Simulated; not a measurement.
# Single-point calculation, with input and output: ScAl

- system: ScAl (4 atoms in the cell)
- method: DFT PBE, scalar-relativistic, plane waves, PAW, no spin polarisation

The structure derives from a Materials Project entry. It belongs to a series of runs on one base structure; here: a zone-boundary wave of random shape, sigma 0.15 A. Figures and captions count atoms from 1; the log counts them from 0 in places.

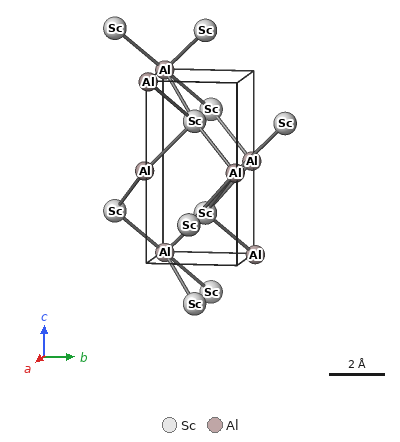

Fig. 1: The input geometry (ball-and-stick view of the cell of the calculation, seen slightly off an axis; bonded neighbours outside the cell are drawn too).

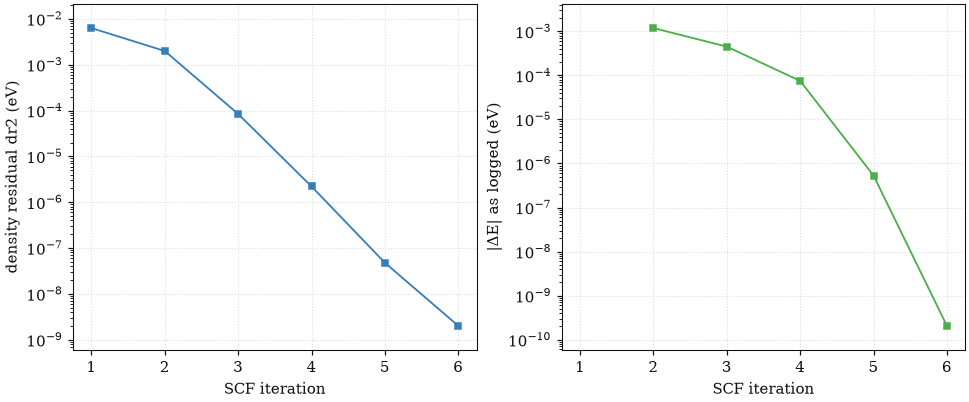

Fig. 2: Convergence of the self-consistent field: density residual dr2 and size of the energy change against the SCF iteration. The residual falls at every step.

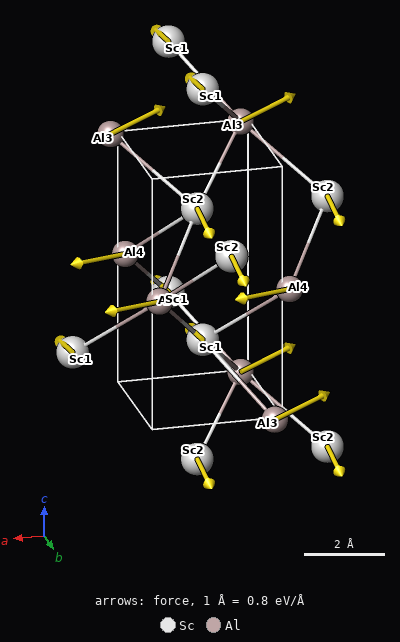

Fig. 3: Forces on the atoms as yellow arrows (ball-and-stick view of the cell of the calculation, seen at an oblique angle; bonded neighbours outside the cell are drawn too; atoms are numbered from 1 in the order of the input). The largest act on Al3 (1.51 eV/Å); Al4 (1.45 eV/Å); Sc2 (1.19 eV/Å); Sc1 (1.12 eV/Å). The geometry is not a stationary point of this energy.

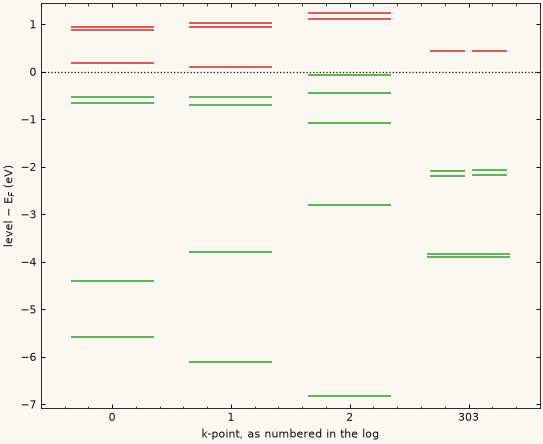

Fig. 4: Kohn–Sham levels near the Fermi level (dotted) at the few k-points that the log prints; levels within 0.02 eV of each other stand side by side. The system is metallic on the full mesh.

These pictures come from the run below.

## The input
```yaml
crystal:
  lattice:
    - [3.3790994143, 0.0, 0.0]
    - [0.0, 3.3790994143, 0.0]
    - [0.0, 0.0, 6.7581988286]
  atoms:
    - { symbol: Sc, position: [0.4944028086, 0.5591912237, 0.2492291234] }
    - { symbol: Sc, position: [0.5055971914, 0.4408087763, 0.7507708766] }
    - { symbol: Al, position: [0.0649319874, 0.0315002698, -0.0014159041] }
    - { symbol: Al, position: [-0.0649319874, -0.0315002698, 0.5014159041] }
basis:
  ecutwfc: 420
kpoints:
  mp_grid: { grid: [10, 10, 6] }
hamiltonian:
  xc: pbe
scf:
  occupations: { method: gaussian, width: 0.15 }
output:
  forces: true
  stress: true
  eigenvalues: true
```

Run as:
```bash
dft run input.yaml --threads 1 --pin off --max-ram 2560MiB --backend cpu --events-out ev --progress --plain --runs-dir out
```

## The program's output
```
Engine: dft, x86_64-unknown-linux-gnu
Pseudopotentials: kind: paw
Pseudopotential: Sc, paw, valence charge 11, recommended cutoff 420 eV (normal), Sc.paw
Pseudopotential: Al, paw, valence charge 3, recommended cutoff 420 eV (normal), Al.paw
Functional definition: PBE
  parameter kappa = 0.804
  parameter beta = 0.06672455060314922
  exchange = pbe_x(kappa = kappa, mu = beta*pi^2/3)
  correlation = pbe_c(beta = beta)
Crystal: 4 atoms, lattice volume = 77.167 Å³
Basis set: ecut = 420 eV, 1495 PW (Γ), exchange–correlation on 48×48×96 points (8 copies of the dense FFT grid, shifted against one another)
Bands: 18, of which v1, the nominal top of the filled ones, is band 14 counted from 1 (13 counted from 0)
Symmetry: 1 space group operations
Space group: P1 (ITA 1), of the structure as read, at distance tolerance 4.3e-5 Å
k-points: 304 of 600 (time reversal used)
Non-local potential: Sc, projectors of the file, l = 0: 3, l = 1: 2, l = 2: 3, l = 3: 1
Non-local potential: Al, projectors of the file, l = 0: 2, l = 1: 2, l = 2: 1
PAW form: soft (Blöchl's): semilocal exchange-correlation on the pseudo side does not see the compensation charge
PAW one-centre angular grid: Sc, 590 points (default); XC on 64 Gauss nodes
PAW one-centre angular grid: Al, 110 points (default); XC on 64 Gauss nodes
Initial density: superposition of atomic densities (neutral atoms: chi_scale 0, normalization atom), corrected by the library's trained network
Initial wavefunctions: pseudopotential atomic-orbital guess
Functional: x = pbe(κ = 0.804, μ = 0.2195149727645171), c = pbe(β = 0.06672455060314922)
SCF iter   1: F=—  HF=-5347.865409 eV  |F-HF|=—  |Δ(HF+E_count)|=         —  Δρ=2.30e-3  dr2=6.30e-3  ethr=1.77e-3  ⟨swp⟩=5.1  Hψ=26505  notcnv=0
preconditioner: auto → Kerker (q_TF=auto, 2.304 Å⁻¹)  [metal: Δε(μ)=0.058 eV  Ē_g=3.984 eV  σ=0.150 eV  W_gap=0.21  n_scr=16 (ndim 8)  ℏωp=14.6 eV  f_vac=0.000  D(μ)=1.25/eV (n_scr^D=2)]
SCF iter   2: F=—  HF=-5347.864218 eV  |F-HF|=—  |Δ(HF+E_count)|=   1.19e-3  Δρ=1.33e-3  dr2=1.99e-3  ethr=2.25e-5  ⟨swp⟩=1.2  Hψ=8063  notcnv=0
SCF iter   3: F=—  HF=-5347.863768 eV  |F-HF|=—  |Δ(HF+E_count)|=   4.50e-4  Δρ=2.71e-4  dr2=8.41e-5  ethr=7.10e-6  ⟨swp⟩=2.0  Hψ=7254  notcnv=0
SCF iter   4: F=—  HF=-5347.863693 eV  |F-HF|=—  |Δ(HF+E_count)|=   7.50e-5  Δρ=5.69e-5  dr2=2.21e-6  ethr=3.00e-7  ⟨swp⟩=2.0  Hψ=7284  notcnv=0
iter 5 did not close the SCF: its close was put off for the readings that it lacked (scf_convergence_deferred on its scf_iter line)
SCF iter   5: F=-5347.863692 eV  HF=-5347.863692 eV  |F-HF|=9.41e-9  |Δ(HF+E_count)|=   5.32e-7  Δρ=9.92e-6  dr2=4.78e-8  ethr=7.89e-9  ⟨swp⟩=2.6  Hψ=8852  notcnv=0
SCF iter   6: F=-5347.863692 eV  HF=-5347.863692 eV  |F-HF|=3.49e-10  |Δ(HF+E_count)|=  2.06e-10  Δρ=1.84e-6  dr2=2.01e-9  ethr=1.71e-10  ⟨swp⟩=1.8  Hψ=17905  notcnv=0
SCF 1 converged in 6 iterations: F = -5347.863692 eV  dr2 = 2.01e-9
  greatest PAW one-centre occupation: 0.998 electrons in one spin orbital (limit 2), on the Sc atom at site 0 (counted from 0), in its partial waves of l = 0
SCF converged after 6 iterations
Free energy (F): -5347.863692 eV
Harris-Foulkes:  -5347.863692 eV  (|F-HF|=3.49e-10)
Internal energy: -5347.849585 eV  (E = F + TS)
E sigma→0 (E₀):  -5347.856639 eV
Entropy (-TS):   -0.014107 eV (-3.527 meV/atom)
Fermi energy:    9.451135 eV
--- Per-component energies (eV) ---
  E_band       = -305.270691
  E_kinetic    = 570.286113
  E_local      = -1848.679011  (includes V_loc(G=0)·N_el)
  E_nonlocal   = 188.196760
  E_hartree    = 671.683250
  E_xc         = -289.203458
  E_vxc        = -317.651932  (∫ρ·V_xc dr)
  E_paw        = -2846.688534  (= ΣΔE_a)
  E_vpaw       = -240.789659  (= ΣTr[D̂ρ^β])
  E_aug_tail   = 0.000016  (compensation charges beyond the density's cutoff)
  E_ewald      = -1793.444721
  E_smearing   = -0.014107  (= −TS)
  E_closure    = 0.000000  (closes the sum)
  Σ components = -5347.863692   (vs F -5347.863692, Δ=0.00e0)
--- Forces (eV/Å), atoms counted from 1 ---
  atom   1  Sc     0.02723322    -1.11439163    -0.11996900
  atom   2  Sc    -0.00381630     1.16694716    -0.22817895
  atom   3  Al    -1.34539281    -0.63838493     0.23565987
  atom   4  Al     1.32197504     0.58582925     0.11248549
  max |Σ_I F_I| component: 2.59e-6 eV/Å
--- Stress (GPa, compression-positive) ---
        2.294863       0.806695      -0.138548
        0.806695       2.265238      -0.088876
       -0.138548      -0.088876       3.737398
  P = ⅓ Tr σ = 2.7658 GPa (27.658 kbar)
--- Band table (eV; the first three rows and the last of 304) ---
  k-point 0: bands = ["-39.9365", "-39.9065", "-18.7043", "-18.5395", "-18.5244", "-18.5105", "-18.4971", "-18.4820", "1.1196", "3.8552", "5.0493", "8.7942", "8.9167", "9.6206", "10.3223", "10.3985", "11.8106", "12.0932"]
  k-point 1: bands = ["-39.9361", "-39.9069", "-18.6936", "-18.5507", "-18.5239", "-18.5100", "-18.4974", "-18.4825", "1.2183", "3.3468", "5.6531", "8.7393", "8.9046", "9.5474", "10.3846", "10.4717", "11.6074", "11.8327"]
  k-point 2: bands = ["-39.9353", "-39.9076", "-18.6648", "-18.5804", "-18.5230", "-18.5090", "-18.4981", "-18.4835", "1.5101", "2.6134", "6.6491", "8.3687", "8.9989", "9.3708", "10.5576", "10.6734", "11.2010", "11.4005"]
  k-point 303: bands = ["-39.9076", "-39.8805", "-18.6700", "-18.6547", "-18.6474", "-18.6314", "-18.5899", "-18.5674", "5.5577", "5.6169", "7.2586", "7.2759", "7.3611", "7.3790", "9.8754", "9.8935", "10.9072", "10.9352"]
```

## Summary

- outcome: converged
- space group (tolerance 0.01 Å): P1 (1)
- electrons treated: 28
- free energy: −5347.8637 eV
- Fermi energy: 9.451 eV
- gap on the k-point mesh: none (metallic)
- pressure: 2.77 GPa
- largest force (length of the vector): 1.508 eV/Å
- hardware: 1 thread of Intel Xeon @ 2.50GHz (Skylake/Cascade Lake), 32 GiB of memory available, shared host
- wall time: 32 s
- peak memory: 0.67 GiB
